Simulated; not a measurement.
## Ta$_{2}$N: geometry relaxation (part 2 of 2)

Continued. System: Ta$_{2}$N (P-31m, 9 atoms in the cell). Method: DFT PBEsol, scalar-relativistic, plane waves, PAW, no spin polarisation; cutoff 420 eV, 12×12×8 k-mesh, Gaussian smearing of 0.1 eV. The structure derives from a Materials Project entry.

Geometry of the input (Å; fractional positions):
```
5.2966  0.0000  0.0000
-2.6483  4.5870  0.0000
0.0000  0.0000  4.9392
Ta 0.6664  0.6664  0.7536
Ta -0.0000  0.3336  0.7536
Ta 0.3336  0.0000  0.7536
Ta 0.3336  0.3336  0.2464
Ta -0.0000  0.6664  0.2464
Ta 0.6664  0.0000  0.2464
N  0.6667  0.3333  0.5000
N  0.3333  0.6667  0.5000
N  0.0000  0.0000  0.0000
```

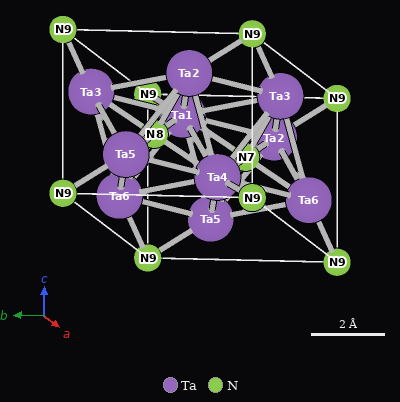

**Figure 1.** The geometry at step 3 of the log (ball-and-stick view of the cell of the calculation, seen at an oblique angle; atoms are numbered from 1 in the order of the input).

Output, continued:
```
SCF iter   1: F=—  HF=-59983.942533 eV  |F-HF|=—  |Δ(HF+E_count)|=         —  Δρ=9.99e-5  dr2=2.39e-5  ethr=2.69e-8  ⟨swp⟩=2.5  Hψ=31269  notcnv=0
preconditioner: auto → Kerker (q_TF=auto, 2.623 Å⁻¹)  [metal: Δε(μ)=0.007 eV  Ē_g=8.018 eV  σ=0.100 eV  W_gap=0.04  n_scr=28 (ndim 8)  ℏωp=22.9 eV  f_vac=0.000  D(μ)=2.69/eV (n_scr^D=20)]
SCF iter   2: F=—  HF=-59983.942551 eV  |F-HF|=—  |Δ(HF+E_count)|=   1.74e-5  Δρ=3.60e-5  dr2=4.69e-6  ethr=2.57e-8  ⟨swp⟩=2.0  Hψ=9265  notcnv=0
SCF iter   3: F=—  HF=-59983.942549 eV  |F-HF|=—  |Δ(HF+E_count)|=   1.83e-6  Δρ=1.59e-5  dr2=1.12e-6  ethr=5.04e-9  ⟨swp⟩=2.2  Hψ=8897  notcnv=0
SCF iter   4: F=—  HF=-59983.942548 eV  |F-HF|=—  |Δ(HF+E_count)|=   3.19e-7  Δρ=4.05e-6  dr2=1.32e-8  ethr=1.20e-9  ⟨swp⟩=2.0  Hψ=9829  notcnv=0
SCF iter   5: F=-59983.942548 eV  HF=-59983.942548 eV  |F-HF|=3.13e-9  |Δ(HF+E_count)|=   1.95e-9  Δρ=1.88e-6  dr2=3.85e-9  ethr=1.03e-11  ⟨swp⟩=4.7  Hψ=23867  notcnv=0
the search or the solves at the SCF's close seem to have found levels that the self-consistency loop had missed (the run counts 1). By its estimate they hold under 1e-12 electrons; where the run keeps them, the occupations were computed again with them
SCF 6 converged in 5 iterations: F = -59983.942548 eV  dr2 = 3.85e-9
  greatest PAW one-centre occupation: 1.000 electrons in one spin orbital (limit 2), on the Ta atom at site 4 (counted from 0), in its partial waves of l = 0
relax step   6: F+E_penalty+E_count = -59983.94254843 eV  Δ(F+E_penalty+E_count) = -1.257e-5 eV  max|allowed force component| = 2.822e-4 eV/Å  Δτ_max = 0.0004 Å  P = -0.000 GPa  Ω = 117.894 Å³  energy of the carried Pulay correction = +3.883e-3 eV  (5 SCF iters, dr2 threshold 9.54e-9 eV, accepted)
Initial wavefunctions: pseudopotential atomic-orbital guess (no wavefunctions were taken with the density)
iter 1 solved again at ethr=5.72e-8 eV; its pass at ethr=3.10e-3 eV (dr2=5.32e-5 eV) is discarded
SCF iter   1: F=—  HF=-59983.939001 eV  |F-HF|=—  |Δ(HF+E_count)|=         —  Δρ=7.48e-5  dr2=1.06e-6  ethr=5.72e-8  ⟨swp⟩=4.0  Hψ=49514  notcnv=0
SCF iter   2: F=—  HF=-59983.939021 eV  |F-HF|=—  |Δ(HF+E_count)|=   2.08e-5  Δρ=3.77e-5  dr2=2.14e-7  ethr=1.14e-9  ⟨swp⟩=2.0  Hψ=10162  notcnv=0
SCF iter   3: F=—  HF=-59983.939022 eV  |F-HF|=—  |Δ(HF+E_count)|=   2.24e-7  Δρ=1.03e-5  dr2=1.56e-8  ethr=2.30e-10  ⟨swp⟩=2.4  Hψ=8910  notcnv=0
SCF iter   4: F=—  HF=-59983.939022 eV  |F-HF|=—  |Δ(HF+E_count)|=   1.70e-8  Δρ=4.74e-7  dr2=1.48e-10  ethr=1.67e-11  ⟨swp⟩=2.0  Hψ=9022  notcnv=0
SCF iter   5: F=-59983.939022 eV  HF=-59983.939022 eV  |F-HF|=5.82e-11  |Δ(HF+E_count)|=  2.91e-11  Δρ=1.34e-7  dr2=2.61e-11  ethr=1.00e-12  ⟨swp⟩=7.5  Hψ=26241  notcnv=0
SCF 7 converged in 5 iterations: F = -59983.939022 eV  dr2 = 2.61e-11
relax step   7: F+E_penalty+E_count = -59983.93902155 eV  Δ(F+E_penalty+E_count) = +3.527e-3 eV  max|allowed force component| = 2.845e-4 eV/Å  Δτ_max = 0.0000 Å  P = -0.049 GPa  Ω = 117.894 Å³  stress off target by 4.93e-2 GPa  SCF on the basis re-selected at this cell (its energy is not comparable with the rows above)  (5 SCF iters)
basis re-selected at this cell: Δ(F+E_penalty+E_count) = +3.527e-3 eV, ΔP = -0.049 GPa vs the last step (what re-selecting the basis moved, of the pressure what is left beyond the Pulay correction that the steps carried, after the strain that the cell walked since its last selection, with what the two solves' SCF thresholds leave and, on support functions, any second-order correction that the steps lacked; it is no measure of the basis error at this ecutwfc). This SCF's stress stands 4.93e-2 GPa from its target on what of the cell is left free (relax.cell.stress_tol is 5.00e-2 GPa) and its largest allowed force component is 2.85e-4 eV/Å (relax.f_tol is 5.00e-3 eV/Å): within both
SCF converged after 5 iterations
Free energy (F): -59983.939022 eV
Harris-Foulkes:  -59983.939022 eV  (|F-HF|=5.82e-11)
Internal energy: -59983.925554 eV  (E = F + TS)
E sigma→0 (E₀):  -59983.932288 eV
Entropy (-TS):   -0.013467 eV (-1.496 meV/atom)
Fermi energy:    20.095091 eV
--- Per-component energies (eV) ---
  E_band       = -480.385464
  E_kinetic    = 2602.646488
  E_local      = -3592.819226  (includes V_loc(G=0)·N_el)
  E_nonlocal   = 239.865782
  E_hartree    = 1240.661421
  E_xc         = -1486.816871
  E_vxc        = -1459.215712  (∫ρ·V_xc dr)
  E_paw        = -50004.940035  (= ΣΔE_a)
  E_vpaw       = -752.186735  (= ΣTr[D̂ρ^β])
  E_aug_tail   = 0.001243  (compensation charges beyond the density's cutoff)
  E_ewald      = -8983.890532
  E_core_change = 1.366175  (= ΣΔE_core)
  E_smearing   = -0.013467  (= −TS)
  E_closure    = 0.000000  (closes the sum)
  Σ components = -59983.939022   (vs F -59983.939022, Δ=0.00e0)
--- Forces (eV/Å), atoms counted from 1 ---
  atom   1  Ta    -0.00000400    -0.00000693    -0.00028452
  atom   2  Ta    -0.00000400     0.00000693    -0.00028452
  atom   3  Ta     0.00000801    -0.00000000    -0.00028452
  atom   4  Ta     0.00000400     0.00000693     0.00028452
  atom   5  Ta     0.00000400    -0.00000693     0.00028452
  atom   6  Ta    -0.00000801     0.00000000     0.00028452
  atom   7  N      0.00000000    -0.00000000     0.00000000
  atom   8  N     -0.00000000     0.00000000     0.00000000
  atom   9  N     -0.00000000     0.00000000     0.00000000
  max |Σ_I F_I| component: 3.47e-18 eV/Å
--- Stress (GPa, compression-positive) ---
       -0.049278      -0.000000      -0.000000
       -0.000000      -0.049278       0.000000
       -0.000000      -0.000000      -0.048585
  P = ⅓ Tr σ = -0.0490 GPa (-0.490 kbar)
--- Band table (eV; the first three rows and the last of 131) ---
  k-point 0: bands = ["-48.2202", "-48.1388", "-48.1239", "-48.1239", "-48.1235", "-48.1235", "-15.5766", "-15.1704", "-14.9925", "-14.9925", "-14.9759", "-14.9759", "-14.9311", "-14.8419", "-14.8073", "-14.7054", "-14.7054", "-14.6852", "-14.6852", "-14.4120", "-14.4120", "-14.3042", "-14.3042", "-14.2561", "2.2390", "3.7040", "4.3496", "11.4048", "12.7894", "12.7894", "13.0519", "13.0519", "13.7192", "13.7192", "13.8340", "14.0455", "14.1493", "16.8843", "17.3957", "17.3957", "18.0802", "18.0802", "18.4494", "19.2433", "19.6075", "19.6075", "19.7208", "19.9659", "19.9659", "20.8029", "20.8029", "21.8574", "21.8574", "23.0737", "23.1260", "23.7118"]
  k-point 1: bands = ["-48.2171", "-48.1419", "-48.1242", "-48.1242", "-48.1232", "-48.1232", "-15.5443", "-15.1577", "-15.0908", "-15.0908", "-14.9147", "-14.9070", "-14.9070", "-14.8621", "-14.8211", "-14.7506", "-14.7506", "-14.6153", "-14.6153", "-14.4036", "-14.4036", "-14.3042", "-14.3042", "-14.2922", "2.3200", "3.7107", "4.2713", "11.4566", "12.3448", "12.3448", "13.4161", "13.4161", "13.6387", "13.7786", "13.7786", "13.8127", "14.6564", "16.9721", "17.4778", "17.4778", "18.0710", "18.0710", "18.3887", "19.1232", "19.3585", "19.3585", "19.6951", "20.1840", "20.1840", "21.0325", "21.0325", "21.7826", "21.7826", "22.6475", "23.1753", "23.6090"]
  k-point 2: bands = ["-48.2084", "-48.1507", "-48.1245", "-48.1245", "-48.1228", "-48.1228", "-15.4530", "-15.1842", "-15.1842", "-15.1214", "-14.9302", "-14.9263", "-14.9263", "-14.8598", "-14.8580", "-14.7140", "-14.7140", "-14.5526", "-14.5526", "-14.3903", "-14.3847", "-14.3847", "-14.3008", "-14.3008", "2.5492", "3.7271", "4.0484", "11.6000", "11.8873", "11.8873", "13.2520", "13.4372", "13.4372", "13.7639", "14.1687", "14.1687", "15.3474", "17.2076", "17.6497", "17.6497", "18.0961", "18.0961", "18.2529", "18.8026", "19.0256", "19.0256", "19.4789", "20.5022", "20.5022", "21.5169", "21.5169", "21.7498", "21.7498", "21.8813", "23.1731", "23.1731"]
  k-point 130: bands = ["-48.1641", "-48.1641", "-48.1639", "-48.1212", "-48.1204", "-48.1204", "-15.3060", "-15.3060", "-15.2334", "-15.0141", "-14.9185", "-14.9185", "-14.8973", "-14.8973", "-14.8630", "-14.6688", "-14.6046", "-14.6046", "-14.5501", "-14.5501", "-14.4680", "-14.3473", "-14.2999", "-14.2999", "3.4346", "3.4346", "3.4814", "11.5679", "11.8175", "11.8175", "13.3212", "13.3212", "13.8674", "14.0647", "14.2754", "14.2754", "15.8812", "16.2417", "16.2417", "16.6205", "17.1535", "17.1535", "18.2510", "18.2510", "18.5796", "20.1597", "20.1597", "20.8251", "21.8212", "22.2476", "22.2476", "22.6842", "22.6842", "22.7572", "23.5593", "23.5593"]
--- Relaxed structure (6 steps of the walk, 6 accepted, 1 SCFs on fresh bases) ---
  F+E_penalty+E_count = -59983.93902155 eV   max|allowed force component| = 2.845e-4 eV/Å   (the final SCF, on the basis selected at the relaxed cell)
  cell:  # Å, volume = 117.8936 Å³
    - [5.2640975653566455, -5.859688744359591e-34, 2.9987818868193203e-33]
    - [-2.6320487826783228, 4.558842219598669, -2.9322302782478186e-33]
    - [7.3928800088641045e-34, -1.1892893927303127e-33, 4.91260243569399]
  atoms:
    - { symbol: Ta, position: [0.6668041034099299, 0.6668041034099299, 0.7527922838056328] }
    - { symbol: Ta, position: [-7.529420700425408e-36, 0.33319589659007004, 0.7527922838056328] }
    - { symbol: Ta, position: [0.3331958965900701, -5.252574768611611e-21, 0.7527922838056328] }
    - { symbol: Ta, position: [0.33319589659007004, 0.33319589659007004, 0.2472077161943671] }
    - { symbol: Ta, position: [-5.551115123125783e-17, 0.6668041034099299, 0.2472077161943671] }
    - { symbol: Ta, position: [0.66680410340993, -5.252574768611275e-21, 0.2472077161943671] }
    - { symbol: N, position: [0.6666666666666665, 0.33333333333333326, 0.5] }
    - { symbol: N, position: [0.33333333333333326, 0.6666666666666665, 0.5] }
    - { symbol: N, position: [-2.0821740123884004e-20, -5.252574768611304e-21, 2.926805956512904e-20] }
```

Trajectory as extended XYZ (Å, eV, eV/Å), 7 frames, from step=1 to step=7:
```
9
Lattice="5.2966 0.0000 0.0000 -2.6483 4.5870 0.0000 0.0000 0.0000 4.9392" Properties=species:S:1:pos:R:3:forces:R:3 step=1 energy=-59983.90143 pressure_GPa=-5.29
Ta    1.7647    3.0566    3.7223    0.0141   0.0245  -0.1345
Ta   -0.8836    1.5304    3.7223    0.0141  -0.0245  -0.1345
Ta    1.7671    0.0000    3.7223   -0.0282   0.0000  -0.1345
Ta    0.8836    1.5304    1.2169   -0.0141  -0.0245   0.1345
Ta   -1.7647    3.0566    1.2169   -0.0141   0.0245   0.1345
Ta    3.5294    0.0000    1.2169    0.0282   0.0000   0.1345
N     2.6483    1.5290    2.4696    0.0000   0.0000   0.0000
N     0.0000    3.0580    2.4696    0.0000   0.0000   0.0000
N     0.0000    0.0000    0.0000    0.0000   0.0000   0.0000
9
Lattice="5.2346 0.0000 0.0000 -2.6173 4.5333 0.0000 0.0000 0.0000 4.8894" Properties=species:S:1:pos:R:3:forces:R:3 step=2 energy=-59983.91679 pressure_GPa=5.03
Ta    1.7449    3.0222    3.6832   -0.0092  -0.0160  -0.0513
Ta   -0.8724    1.5111    3.6832   -0.0092   0.0160  -0.0513
Ta    1.7449    0.0000    3.6832    0.0184   0.0000  -0.0513
Ta    0.8724    1.5111    1.2062    0.0092   0.0160   0.0513
Ta   -1.7449    3.0222    1.2062    0.0092  -0.0160   0.0513
Ta    3.4897    0.0000    1.2062   -0.0184   0.0000   0.0513
N     2.6173    1.5111    2.4447    0.0000   0.0000   0.0000
N     0.0000    3.0222    2.4447    0.0000   0.0000   0.0000
N     0.0000    0.0000    0.0000    0.0000   0.0000   0.0000
9
Lattice="5.2642 0.0000 0.0000 -2.6321 4.5590 0.0000 0.0000 0.0000 4.9165" Properties=species:S:1:pos:R:3:forces:R:3 step=3 energy=-59983.94071 pressure_GPa=-0.18
Ta    1.7569    3.0430    3.6973   -0.0266  -0.0460   0.0860
Ta   -0.8752    1.5160    3.6973   -0.0266   0.0460   0.0860
Ta    1.7505    0.0000    3.6973    0.0532   0.0000   0.0860
Ta    0.8752    1.5160    1.2191    0.0266   0.0460  -0.0860
Ta   -1.7569    3.0430    1.2191    0.0266  -0.0460  -0.0860
Ta    3.5137    0.0000    1.2191   -0.0532   0.0000  -0.0860
N     2.6321    1.5197    2.4582    0.0000   0.0000   0.0000
N     0.0000    3.0393    2.4582    0.0000   0.0000   0.0000
N     0.0000    0.0000    0.0000    0.0000   0.0000   0.0000
9
Lattice="5.2664 0.0000 0.0000 -2.6332 4.5608 0.0000 0.0000 0.0000 4.9098" Properties=species:S:1:pos:R:3:forces:R:3 step=4 energy=-59983.94234 pressure_GPa=-0.10
Ta    1.7556    3.0408    3.6969    0.0019   0.0034  -0.0245
Ta   -0.8776    1.5200    3.6969    0.0019  -0.0034  -0.0245
Ta    1.7551    0.0000    3.6969   -0.0039   0.0000  -0.0245
Ta    0.8776    1.5200    1.2129   -0.0019  -0.0034   0.0245
Ta   -1.7556    3.0408    1.2129   -0.0019   0.0034   0.0245
Ta    3.5112    0.0000    1.2129    0.0039   0.0000   0.0245
N     2.6332    1.5203    2.4549    0.0000   0.0000   0.0000
N     0.0000    3.0405    2.4549    0.0000   0.0000   0.0000
N     0.0000    0.0000    0.0000    0.0000   0.0000   0.0000
9
Lattice="5.2643 0.0000 0.0000 -2.6322 4.5590 0.0000 0.0000 0.0000 4.9120" Properties=species:S:1:pos:R:3:forces:R:3 step=5 energy=-59983.94254 pressure_GPa=0.01
Ta    1.7550    3.0398    3.6974    0.0049   0.0085   0.0124
Ta   -0.8771    1.5193    3.6974    0.0049  -0.0085   0.0124
Ta    1.7543    0.0000    3.6974   -0.0098   0.0000   0.0124
Ta    0.8771    1.5193    1.2146   -0.0049  -0.0085  -0.0124
Ta   -1.7550    3.0398    1.2146   -0.0049   0.0085  -0.0124
Ta    3.5100    0.0000    1.2146    0.0098   0.0000  -0.0124
N     2.6322    1.5197    2.4560    0.0000   0.0000   0.0000
N     0.0000    3.0394    2.4560    0.0000   0.0000   0.0000
N     0.0000    0.0000    0.0000    0.0000   0.0000   0.0000
9
Lattice="5.2641 0.0000 0.0000 -2.6320 4.5588 0.0000 0.0000 0.0000 4.9126" Properties=species:S:1:pos:R:3:forces:R:3 step=6 energy=-59983.94255 pressure_GPa=-0.00
Ta    1.7551    3.0399    3.6982    0.0000   0.0000  -0.0003
Ta   -0.8770    1.5190    3.6982    0.0000   0.0000  -0.0003
Ta    1.7540    0.0000    3.6982    0.0000   0.0000  -0.0003
Ta    0.8770    1.5190    1.2144    0.0000   0.0000   0.0003
Ta   -1.7551    3.0399    1.2144    0.0000   0.0000   0.0003
Ta    3.5101    0.0000    1.2144    0.0000   0.0000   0.0003
N     2.6320    1.5196    2.4563    0.0000   0.0000   0.0000
N     0.0000    3.0392    2.4563    0.0000   0.0000   0.0000
N     0.0000    0.0000    0.0000    0.0000   0.0000   0.0000
9
Lattice="5.2641 0.0000 0.0000 -2.6320 4.5588 0.0000 0.0000 0.0000 4.9126" Properties=species:S:1:pos:R:3:forces:R:3 step=7 energy=-59983.93902 pressure_GPa=-0.05
Ta    1.7551    3.0399    3.6982    0.0000   0.0000  -0.0003
Ta   -0.8770    1.5190    3.6982    0.0000   0.0000  -0.0003
Ta    1.7540    0.0000    3.6982    0.0000   0.0000  -0.0003
Ta    0.8770    1.5190    1.2144    0.0000   0.0000   0.0003
Ta   -1.7551    3.0399    1.2144    0.0000   0.0000   0.0003
Ta    3.5101    0.0000    1.2144    0.0000   0.0000   0.0003
N     2.6320    1.5196    2.4563    0.0000   0.0000   0.0000
N     0.0000    3.0392    2.4563    0.0000   0.0000   0.0000
N     0.0000    0.0000    0.0000    0.0000   0.0000   0.0000
```

Key numbers:

| quantity | value |
| --- | --- |
| outcome | converged |
| space group (tolerance 0.01 Å) | P-31m (162) |
| electrons treated | 93 |
| free energy | −59983.9390 eV |
| Fermi energy | 20.095 eV |
| gap on the k-point mesh | none (metallic) |
| pressure | −0.05 GPa |
| final volume | 117.89 Å³ |
| largest force (length of the vector) at the end | under 0.001 eV/Å |
| final cell | a = 5.264 Å, b = 5.264 Å, c = 4.913 Å, α = 90.00°, β = 90.00°, γ = 120.00° |
| hardware | 4 threads of Intel Xeon (Granite Rapids), 32 GiB of memory available, shared host |
| wall time | 46 s (CPU time 3 min) |
| peak memory | 0.96 GiB |

Remarks:

Spin–orbit coupling is left out, which matters for Ta. The cell holds an odd number of electrons but the run has no spin polarisation.
